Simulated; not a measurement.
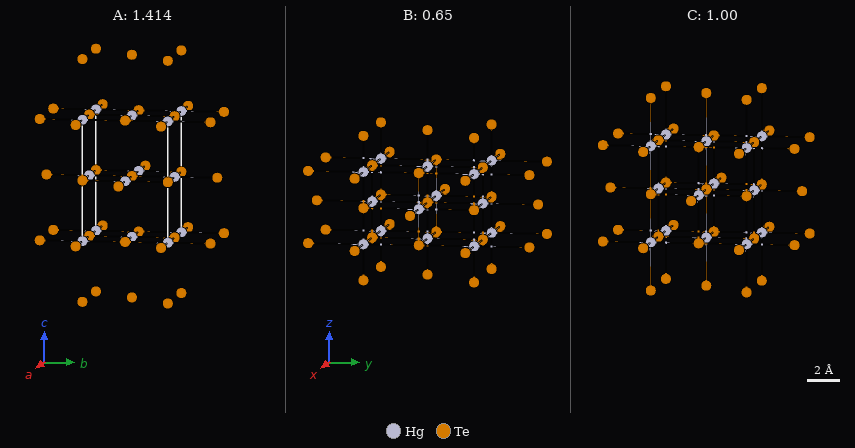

A crystal of HgTe (Fm-3m): the ratio of the cell's length along z to its lengths across, counted as 1 for the reference, is changed at fixed volume (a tetragonal or Bain path), with the atoms kept at their fractional coordinates. x, y and z are the Cartesian axes of the input. A ball-and-stick model of the conventional cell (4 times the calculation's cell), seen along the a axis, with a slight tilt. Lengths and directions refer to the drawn axes.

The calculation used DFT PBE, scalar-relativistic, plane waves, PAW. Settings: plane-wave cutoff 420 eV; k-point mesh 8 × 8 × 8; occupations gaussian; smearing width 0.15 eV; no spin polarisation. Energies (free energies at the smearing named) are counted from the cell as listed in its source, which wasn't relaxed.

**Rank the frames from lowest to highest energy.**

Lowest first: C (the relative ratio 1.00, 0 meV/atom), A (the relative ratio 1.414, 236 meV/atom), B (the relative ratio 0.65, 1387 meV/atom). Over the whole scan: the lowest computed point lies at the relative ratio 1.00 (0 meV/atom). At the ends of the scan the energy is 1387 meV/atom (0.65) and 371 meV/atom (1.50). The distortion takes the space group from Fm-3m to I4/mmm. At the relative ratio 1.50 the cell of the drawing goes a 6.154 → 5.376 Å, b 6.154 → 5.376 Å, c 6.154 → 8.064 Å.

Time and hardware: 13 of the runs behind this (PBE single point; inputs of 2 atoms) needed 1.7 to 3.5 s of wall time each (median 3.1 s), on one thread of Arm Neoverse V2. Launch command: `dft run input.yaml --threads 1 --pin off --max-ram 2560MiB --backend cpu --events-out ev --progress --plain --runs-dir out`. The hosts were shared with other jobs. The program was a development build.
